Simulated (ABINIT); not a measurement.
**ZnS: geometry relaxation (part 3 of 3)**

ZnS (F-43m, 2 atoms in the cell); Kohn-Sham DFT of a periodic cell, LDA, PseudoDojo NC SR LDA v0.4.1 standard, no spin polarisation (ABINIT 10.8.3); cutoff 979.61 eV, 7×7×7 k-mesh, fermi-dirac of 0.05 eV. The structure derives from an entry of the Crystallography Open Database.

Geometry of the input (Å; fractional positions):
```
0.0000  2.7020  2.7020
2.7020  0.0000  2.7020
2.7020  2.7020  0.0000
Zn 0.7500  0.7500  0.7500
S  0.0000  0.0000  0.0000
```

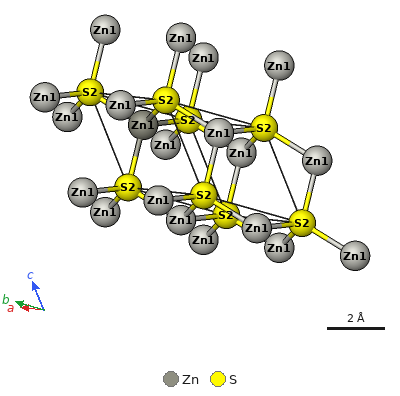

Figure 1. The geometry at step 3 of the log (ball-and-stick view of the cell of the calculation, seen at an oblique angle; neighbours outside the cell are drawn fainter; atoms are numbered from 1 in the order of the input).

### What the program printed, continued
```
     iter   Etot(hartree)      deltaE(h)  residm     vres2
 ETOT  1  -220.03977031056    -2.200E+02 4.736E-06 3.189E-01
 ETOT  2  -220.03977786077    -7.550E-06 4.406E-08 1.525E-01
 ETOT  3  -220.03980590743    -2.805E-05 1.418E-06 5.363E-03
 ETOT  4  -220.03980674519    -8.378E-07 3.385E-08 4.839E-05
 ETOT  5  -220.03980675665    -1.146E-08 6.740E-10 3.654E-06
 ETOT  6  -220.03980675693    -2.822E-10 1.738E-11 1.076E-08
 ETOT  7  -220.03980675694    -7.276E-12 9.396E-12 4.246E-10
 ETOT  8  -220.03980675693     4.434E-12 5.370E-12 6.516E-12
 ETOT  9  -220.03980675693    -2.160E-12 5.597E-12 1.472E-13

 At SCF step    9       vres2   =  1.47E-13 < tolvrs=  1.00E-12 =>converged.

 Cartesian components of stress tensor (hartree/bohr^3)
  sigma(1 1)= -2.09000093E-07  sigma(3 2)=  0.00000000E+00
  sigma(2 2)= -2.09000093E-07  sigma(3 1)=  0.00000000E+00
  sigma(3 3)= -2.09000093E-07  sigma(2 1)=  0.00000000E+00

--- !ResultsGS
iteration_state: {dtset: 1, itime: 5, icycle: 1, }
comment   : Summary of ground state results
lattice_vectors:
- [  0.0000000,   5.0036679,   5.0036679, ]
- [  5.0036679,   0.0000000,   5.0036679, ]
- [  5.0036679,   5.0036679,   0.0000000, ]
lattice_lengths: [   7.07626,    7.07626,    7.07626, ]
lattice_angles: [ 60.000,  60.000,  60.000, ] # degrees, (23, 13, 12)
lattice_volume:   2.5055059E+02
convergence: {deltae: -2.160E-12, res2:  1.472E-13, residm:  5.597E-12, diffor: null, }
etotal    :  -2.20039807E+02
entropy   :   0.00000000E+00
fermie    :   1.90903066E-01
cartesian_stress_tensor: # hartree/bohr^3
- [ -2.09000093E-07,   0.00000000E+00,   0.00000000E+00, ]
- [  0.00000000E+00,  -2.09000093E-07,   0.00000000E+00, ]
- [  0.00000000E+00,   0.00000000E+00,  -2.09000093E-07, ]
pressure_GPa:   6.1490E-03
xred      :
- [  7.5000E-01,   7.5000E-01,   7.5000E-01, Zn]
- [ -6.4975E-31,   1.3348E-30,  -6.9009E-31,  S]
cartesian_forces: # hartree/bohr
- [ -5.25521757E-32,  -5.25521757E-32,   5.25521757E-32, ]
- [  5.25521757E-32,   5.25521757E-32,  -5.25521757E-32, ]
force_length_stats: {min:   9.10230383E-32, max:   9.10230383E-32, mean:   9.10230383E-32, }
...

 Integrated electronic density in atomic spheres:
 ------------------------------------------------
 Atom  Sphere_radius  Integrated_density
    1        2.00000         18.18004797
    2        2.00000          3.94624678

---OUTPUT-----------------------------------------------------------------------

 Cartesian coordinates (xcart) [bohr]
  7.50550186669221E+00  7.50550186669221E+00  7.50550186669222E+00
  3.22590849762359E-30 -6.70414719844545E-30  3.42777266018220E-30
 Reduced coordinates (xred)
  7.50000000000000E-01  7.50000000000000E-01  7.50000000000000E-01
 -6.49751657321800E-31  1.33480364739469E-30 -6.90094894751620E-31
 Cartesian forces (fcart) [Ha/bohr]; max,rms= 5.25522E-32 5.25522E-32 (free atoms)
 -5.25521756727425E-32 -5.25521756727425E-32  5.25521756727425E-32
  5.25521756727425E-32  5.25521756727425E-32 -5.25521756727425E-32
 Gradient of E wrt nuclear positions in reduced coordinates (gred)
  1.32964867622909E-47 -1.31833022638440E-47  5.25907270147341E-31
 -1.32964867622909E-47  1.31833022638440E-47 -5.25907270147341E-31
 Scale of Primitive Cell (acell) [bohr]
  7.07625502152848E+00  7.07625502152847E+00  7.07625502152847E+00
 Real space primitive translations (rprimd) [bohr]
  0.00000000000000E+00  5.00366791112815E+00  5.00366791112815E+00
  5.00366791112814E+00  0.00000000000000E+00  5.00366791112814E+00
  5.00366791112814E+00  5.00366791112814E+00  0.00000000000000E+00
 Unitary Cell Volume (ucvol) [Bohr^3]=  2.50550590375076E+02
 Angles (23,13,12)= [degrees]
  6.00000000000000E+01  6.00000000000000E+01  6.00000000000000E+01
 Lengths [Bohr]
  7.07625502152848E+00  7.07625502152847E+00  7.07625502152847E+00
 Stress tensor in cartesian coordinates (strten) [Ha/bohr^3]
 -2.09000092680350E-07  0.00000000000000E+00  0.00000000000000E+00
  0.00000000000000E+00 -2.09000092702902E-07  0.00000000000000E+00
  0.00000000000000E+00  0.00000000000000E+00 -2.09000092697698E-07
 Total energy (etotal) [Ha]= -2.20039806756935E+02

 Difference of energy with previous step (new-old):
           Absolute (Ha)=-7.43159E-08
           Relative     =-3.37738E-10

--- Iteration: ( 6/50) Internal Cycle: (1/1)
--------------------------------------------------------------------------------

---SELF-CONSISTENT-FIELD CONVERGENCE--------------------------------------------

--- !BeginCycle
iteration_state: {dtset: 1, itime: 6, icycle: 1, }
solver: {iscf: 7, nstep: 80, nline: 4, wfoptalg: 0, }
tolerances: {tolvrs: 1.00E-12, }
...

     iter   Etot(hartree)      deltaE(h)  residm     vres2
 ETOT  1  -220.03980616546    -2.200E+02 5.106E-09 5.174E-03
 ETOT  2  -220.03980628852    -1.231E-07 7.140E-10 2.482E-03
 ETOT  3  -220.03980674466    -4.561E-07 2.277E-08 8.498E-05
 ETOT  4  -220.03980675795    -1.330E-08 5.351E-10 7.701E-07
 ETOT  5  -220.03980675813    -1.827E-10 1.041E-11 5.781E-08
 ETOT  6  -220.03980675814    -3.240E-12 1.328E-12 1.693E-10
 ETOT  7  -220.03980675814    -3.695E-13 2.254E-12 6.458E-12
 ETOT  8  -220.03980675814    -5.571E-12 6.710E-13 1.035E-13

 At SCF step    8       vres2   =  1.03E-13 < tolvrs=  1.00E-12 =>converged.

 Cartesian components of stress tensor (hartree/bohr^3)
  sigma(1 1)= -1.04343813E-08  sigma(3 2)=  0.00000000E+00
  sigma(2 2)= -1.04343813E-08  sigma(3 1)=  0.00000000E+00
  sigma(3 3)= -1.04343813E-08  sigma(2 1)=  0.00000000E+00

--- !ResultsGS
iteration_state: {dtset: 1, itime: 6, icycle: 1, }
comment   : Summary of ground state results
lattice_vectors:
- [  0.0000000,   5.0037671,   5.0037671, ]
- [  5.0037671,   0.0000000,   5.0037671, ]
- [  5.0037671,   5.0037671,   0.0000000, ]
lattice_lengths: [   7.07640,    7.07640,    7.07640, ]
lattice_angles: [ 60.000,  60.000,  60.000, ] # degrees, (23, 13, 12)
lattice_volume:   2.5056549E+02
convergence: {deltae: -5.571E-12, res2:  1.035E-13, residm:  6.710E-13, diffor: null, }
etotal    :  -2.20039807E+02
entropy   :   0.00000000E+00
fermie    :   1.90867703E-01
cartesian_stress_tensor: # hartree/bohr^3
- [ -1.04343813E-08,   0.00000000E+00,   0.00000000E+00, ]
- [  0.00000000E+00,  -1.04343813E-08,   0.00000000E+00, ]
- [  0.00000000E+00,   0.00000000E+00,  -1.04343813E-08, ]
pressure_GPa:   3.0699E-04
xred      :
- [  7.5000E-01,   7.5000E-01,   7.5000E-01, Zn]
- [ -6.5528E-31,   1.3327E-30,  -6.7802E-31,  S]
cartesian_forces: # hartree/bohr
- [  9.34374806E-47,   8.40818139E-31,  -9.34374806E-47, ]
- [ -9.34374806E-47,  -8.40818139E-31,   9.34374806E-47, ]
force_length_stats: {min:   8.40818139E-31, max:   8.40818139E-31, mean:   8.40818139E-31, }
...

 Integrated electronic density in atomic spheres:
 ------------------------------------------------
 Atom  Sphere_radius  Integrated_density
    1        2.00000         18.18010023
    2        2.00000          3.94634398

---OUTPUT-----------------------------------------------------------------------

 Cartesian coordinates (xcart) [bohr]
  7.50565068956899E+00  7.50565068956898E+00  7.50565068956899E+00
  3.27566645212266E-30 -6.67150962190039E-30  3.38942895809655E-30
 Reduced coordinates (xred)
  7.50000000000000E-01  7.50000000000000E-01  7.50000000000000E-01
 -6.55281006319695E-31  1.33265644616138E-30 -6.78016378110708E-31
 Cartesian forces (fcart) [Ha/bohr]; max,rms= 8.40818E-31 4.85447E-31 (free atoms)
  9.34374806022267E-47  8.40818138597721E-31 -9.34374806022267E-47
 -9.34374806022267E-47 -8.40818138597721E-31  9.34374806022267E-47
 Gradient of E wrt nuclear positions in reduced coordinates (gred)
 -4.20725816117873E-30 -2.50004849068088E-62 -4.20725816117873E-30
  4.20725816117873E-30  2.50004849068088E-62  4.20725816117873E-30
 Scale of Primitive Cell (acell) [bohr]
  7.07639533308229E+00  7.07639533308229E+00  7.07639533308229E+00
 Real space primitive translations (rprimd) [bohr]
  0.00000000000000E+00  5.00376712637932E+00  5.00376712637932E+00
  5.00376712637932E+00  0.00000000000000E+00  5.00376712637932E+00
  5.00376712637932E+00  5.00376712637932E+00  0.00000000000000E+00
 Unitary Cell Volume (ucvol) [Bohr^3]=  2.50565494801054E+02
 Angles (23,13,12)= [degrees]
  6.00000000000000E+01  6.00000000000000E+01  6.00000000000000E+01
 Lengths [Bohr]
  7.07639533308229E+00  7.07639533308229E+00  7.07639533308229E+00
 Stress tensor in cartesian coordinates (strten) [Ha/bohr^3]
 -1.04343813190494E-08  0.00000000000000E+00  0.00000000000000E+00
  0.00000000000000E+00 -1.04343813155799E-08  0.00000000000000E+00
  0.00000000000000E+00  0.00000000000000E+00 -1.04343813242536E-08
 Total energy (etotal) [Ha]= -2.20039806758143E+02

 Difference of energy with previous step (new-old):
           Absolute (Ha)=-1.20818E-09
           Relative     =-5.49073E-12

 At Broyd/MD step   6, gradients are converged :
  max grad (force/stress) = 1.0434E-06 < tolmxf= 2.0000E-05 ha/bohr (free atoms)

================================================================================

 ----iterations are completed or convergence reached----

 Mean square residual over all n,k,spin=   20.209E-16; max=  67.100E-14
 reduced coordinates (array xred) for    2 atoms
       0.750000000000      0.750000000000      0.750000000000
      -0.000000000000      0.000000000000     -0.000000000000
 rms dE/dt=  4.8581E-30; max dE/dt=  0.0000E+00; dE/dt below (all hartree)
    1      -0.000000000000      0.000000000000     -0.000000000000
    2       0.000000000000      0.000000000000      0.000000000000

 cartesian coordinates (angstrom) at end:
    1      3.97181929522377     3.97181929522377     3.97181929522377
    2      0.00000000000000    -0.00000000000000     0.00000000000000

 cartesian forces (hartree/bohr) at end:
    1      0.00000000000000     0.00000000000000    -0.00000000000000
    2     -0.00000000000000    -0.00000000000000     0.00000000000000
 frms,max,avg= 4.8544658E-31 8.4081814E-31   0.000E+00  0.000E+00  0.000E+00 h/b

 cartesian forces (eV/Angstrom) at end:
    1      0.00000000000000     0.00000000000000    -0.00000000000000
    2     -0.00000000000000    -0.00000000000000     0.00000000000000
 frms,max,avg= 2.4962667E-29 4.3236607E-29   0.000E+00  0.000E+00  0.000E+00 e/A
 length scales=  7.076395333082  7.076395333082  7.076395333082 bohr
              =  3.744667143067  3.744667143067  3.744667143067 angstroms
 Fermi (or HOMO) energy (hartree) =   0.19087   Average Vxc (hartree)=  -0.38971
 Eigenvalues (hartree) for nkpt=  20  k points:
 kpt#   1, nband= 17, wtk=  0.00292, kpt=  0.0000  0.0000  0.0000 (reduced coord)
  -4.41902   -2.75107   -2.75107   -2.75107   -0.34791   -0.09680   -0.09680   -0.09680
  -0.07630   -0.07630    0.15071    0.15071    0.15071    0.22888    0.37766    0.37766
   0.37766
      occupation numbers for kpt#   1
   2.00000    2.00000    2.00000    2.00000    2.00000    2.00000    2.00000    2.00000
   2.00000    2.00000    2.00000    2.00000    2.00000    0.00000    0.00000    0.00000
   0.00000
 prteigrs : prtvol=0 or 1, do not print more k-points.

--- !EnergyTerms
iteration_state     : {dtset: 1, itime: 6, icycle: 1, }
comment             : Components of total free energy in Hartree
kinetic             :  9.60949779174764E+01
hartree             :  9.05857392675549E+01
xc                  : -2.53468096590100E+01
Ewald energy        : -1.09490731771228E+02
psp_core            :  3.67088249183484E+00
local_psp           : -2.29018607757774E+02
non_local_psp       : -4.65352572469964E+01
internal            : -2.20039806758142E+02
'-kT*entropy'       : -4.99586543749496E-13
total_energy        : -2.20039806758143E+02
total_energy_eV     : -5.98758817118685E+03
band_energy         : -2.64801339226517E+01
...

 Cartesian components of stress tensor (hartree/bohr^3)
  sigma(1 1)= -1.04343813E-08  sigma(3 2)=  0.00000000E+00
  sigma(2 2)= -1.04343813E-08  sigma(3 1)=  0.00000000E+00
  sigma(3 3)= -1.04343813E-08  sigma(2 1)=  0.00000000E+00

-Cartesian components of stress tensor (GPa)         [Pressure=  3.0699E-04 GPa]
- sigma(1 1)= -3.06990097E-04  sigma(3 2)=  0.00000000E+00
- sigma(2 2)= -3.06990097E-04  sigma(3 1)=  0.00000000E+00
- sigma(3 3)= -3.06990097E-04  sigma(2 1)=  0.00000000E+00

== END DATASET(S) ==============================================================
================================================================================

 -outvars: echo values of variables after computation  --------
            acell      7.0763953331E+00  7.0763953331E+00  7.0763953331E+00 Bohr
           etotal     -2.2003980676E+02
            fcart      9.3437480602E-47  8.4081813860E-31 -9.3437480602E-47
                      -9.3437480602E-47 -8.4081813860E-31  9.3437480602E-47
            rprim      0.0000000000E+00  7.0710678119E-01  7.0710678119E-01
                       7.0710678119E-01  0.0000000000E+00  7.0710678119E-01
                       7.0710678119E-01  7.0710678119E-01  0.0000000000E+00
           strten     -1.0434381319E-08 -1.0434381316E-08 -1.0434381324E-08
                       0.0000000000E+00  0.0000000000E+00  0.0000000000E+00
           xangst      3.9718192952E+00  3.9718192952E+00  3.9718192952E+00
                       1.7334080358E-30 -3.5304108518E-30  1.7936085614E-30
             xred      7.5000000000E-01  7.5000000000E-01  7.5000000000E-01
                      -6.5528100632E-31  1.3326564462E-30 -6.7801637811E-31
 Calculation completed.
```

### Trajectory as extended XYZ (Å, eV, eV/Å), 6 frames, from step=0 to step=5
```
2
Lattice="0.0000 2.7020 2.7020 2.7020 0.0000 2.7020 2.7020 2.7020 0.0000" Properties=species:S:1:pos:R:3:forces:R:3 step=0 energy=-5987.55239
Zn    4.0530    4.0530    4.0530    0.0000   0.0000   0.0000
S     0.0000    0.0000    0.0000    0.0000   0.0000   0.0000
2
Lattice="0.0000 2.6893 2.6893 2.6893 0.0000 2.6893 2.6893 2.6893 0.0000" Properties=species:S:1:pos:R:3:forces:R:3 step=1 energy=-5987.56687
Zn    4.0340    4.0340    4.0340    0.0000   0.0000   0.0000
S     0.0000    0.0000    0.0000    0.0000   0.0000   0.0000
2
Lattice="0.0000 2.6435 2.6435 2.6435 0.0000 2.6435 2.6435 2.6435 0.0000" Properties=species:S:1:pos:R:3:forces:R:3 step=2 energy=-5987.58792
Zn    3.9653    3.9653    3.9653    0.0000   0.0000   0.0000
S     0.0000    0.0000    0.0000    0.0000   0.0000   0.0000
2
Lattice="0.0000 2.6482 2.6482 2.6482 0.0000 2.6482 2.6482 2.6482 0.0000" Properties=species:S:1:pos:R:3:forces:R:3 step=3 energy=-5987.58817
Zn    3.9724    3.9724    3.9724    0.0000   0.0000   0.0000
S     0.0000    0.0000    0.0000    0.0000   0.0000   0.0000
2
Lattice="0.0000 2.6478 2.6478 2.6478 0.0000 2.6478 2.6478 2.6478 0.0000" Properties=species:S:1:pos:R:3:forces:R:3 step=4 energy=-5987.58817
Zn    3.9717    3.9717    3.9717    0.0000   0.0000   0.0000
S     0.0000    0.0000    0.0000    0.0000   0.0000   0.0000
2
Lattice="0.0000 2.6479 2.6479 2.6479 0.0000 2.6479 2.6479 2.6479 0.0000" Properties=species:S:1:pos:R:3:forces:R:3 step=5 energy=-5987.58817
Zn    3.9718    3.9718    3.9718    0.0000   0.0000   0.0000
S     0.0000    0.0000    0.0000    0.0000   0.0000   0.0000
```

### Results in brief

```tsv
quantity	value
outcome	converged
space group (tolerance 0.01 Å)	F-43m (216)
electrons treated	26
free energy	−5987.5882 eV
Fermi energy	5.194 eV
gap on the k-point mesh	2.13 eV
pressure	0.00 GPa
final volume	37.13 Å³
largest force (length of the vector) at the end	under 0.001 eV/Å
final cell	a = 3.745 Å, b = 3.745 Å, c = 3.745 Å, α = 60.00°, β = 60.00°, γ = 60.00°
hardware	4 threads of Intel Xeon @ 2.50GHz (Skylake/Cascade Lake), 16 GiB of memory available, shared host
wall time	88 s (CPU time 5.9 min)
peak memory	0.32 GiB
```
